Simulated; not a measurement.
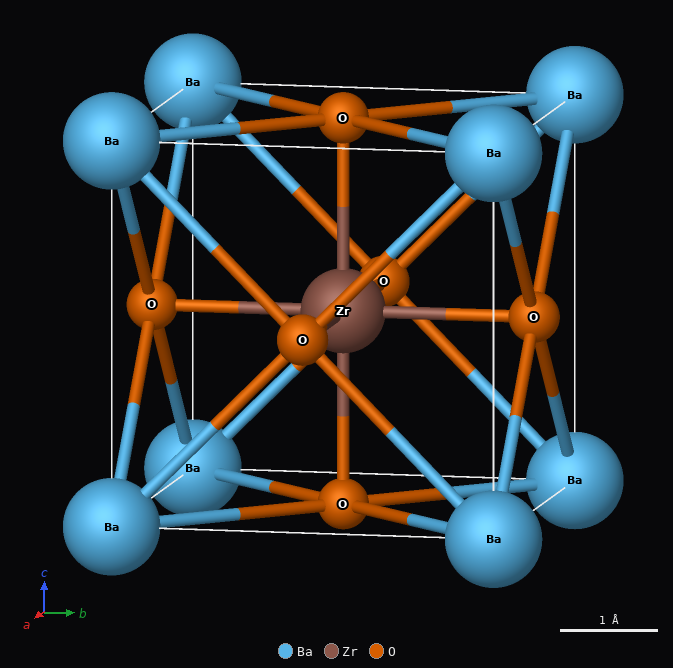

View slightly off an axis, drawn as a ball-and-stick model. Thin lines show the conventional unit cell, with boundary atoms drawn in all their periodic places.

> Formula?

BaZrO3. The cell holds 1 Ba, 1 Zr, 3 O, counting shared atoms by their share.

> Which of the Bravais lattices applies?

Primitive cubic.

> Name the space group.

Pm-3m (No. 221), with Ba on 1a, Zr on 1b and O on 3c.

> What structure family is shown?

Cubic perovskite.

> How many neighbours does Zr have, and of what kind?

Each Zr has six O in an octahedral arrangement at about 2.0 Å.

> What is the topology of the bonding, in broad terms?

The bonds build a three-dimensional framework.

The starting point was a structure listed in the Materials Project. Later steps of the study changed the cell or its atoms. It went into a calculation with the program.

At this level of theory the cell isn't at rest (compressed, at 28 GPa), so its distances can differ from those at equilibrium, the more so the softer the solid.

Run time: the run behind this (5 atoms in its input, 2 SCF iterations) needed 8.5 s of wall time on one thread of AMD EPYC 7R43 (Zen 3), with a peak memory of 0.4 GiB. The host was shared with other jobs. The program was a development build.
